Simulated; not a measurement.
System: ZnS₂, space group Pa-3, 12 atoms in the cell.

```cif
data_structure
_symmetry_space_group_name_H-M 'Pa-3'
_symmetry_Int_Tables_number 205
_cell_length_a 5.9988
_cell_length_b 5.9988
_cell_length_c 5.9988
_cell_angle_alpha 90.000
_cell_angle_beta 90.000
_cell_angle_gamma 90.000
_cell_volume 215.87
loop_
_atom_site_label
_atom_site_type_symbol
_atom_site_symmetry_multiplicity
_atom_site_Wyckoff_symbol
_atom_site_fract_x
_atom_site_fract_y
_atom_site_fract_z
_atom_site_occupancy
Zn1 Zn 4 a 0.50000 0.50000 0.00000 1
S1 S 8 c 0.10047 0.89953 0.39953 1
```

DFT LDA, scalar-relativistic, plane waves, PAW, no spin polarisation, 6×6×6 k mesh, 420 eV cutoff, Gaussian smearing of 0.02 eV.

What will the band structure and density of states look like? The path is Γ–X–M–Γ–R–X|R–M–X1.

The bands leave a gap. The gap along this path is 1.22 eV and indirect, from the valence-band top at Γ to the conduction-band bottom between Γ and R; the smallest direct gap is 1.58 eV, between Γ and X. Two bands meet at the valence-band top at Γ: it is doubly degenerate (spin aside). The top valence band spans 2.3 eV and the lowest conduction band 0.8 eV. The direct gaps are 1.97 eV at X1, 4.11 eV at R and 3.25 eV at M.

The cell is at −6 GPa in this functional.

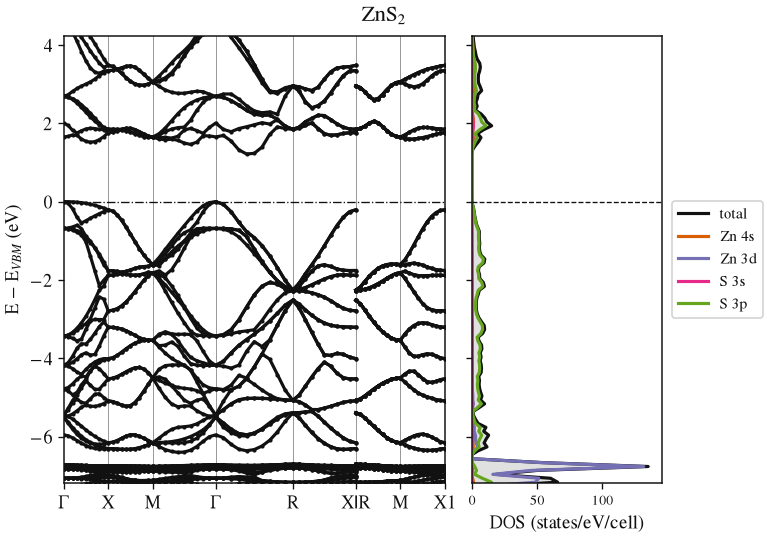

Band structure and density of states. Energies are counted from the top of the valence band. The partial curves are projected on Löwdin-orthogonalised atomic shells.

Run time: the LDA single point behind this (12 atoms in its input) took 1.8 min of wall time on one thread of Intel Xeon Platinum 8259CL (Skylake/Cascade Lake), with a peak memory of 0.95 GiB. Command: `dft run input.yaml --threads 1 --pin off --max-ram 2560MiB --backend cpu --events-out ev --progress --plain --runs-dir out`. The host was shared, and the program was a development build.
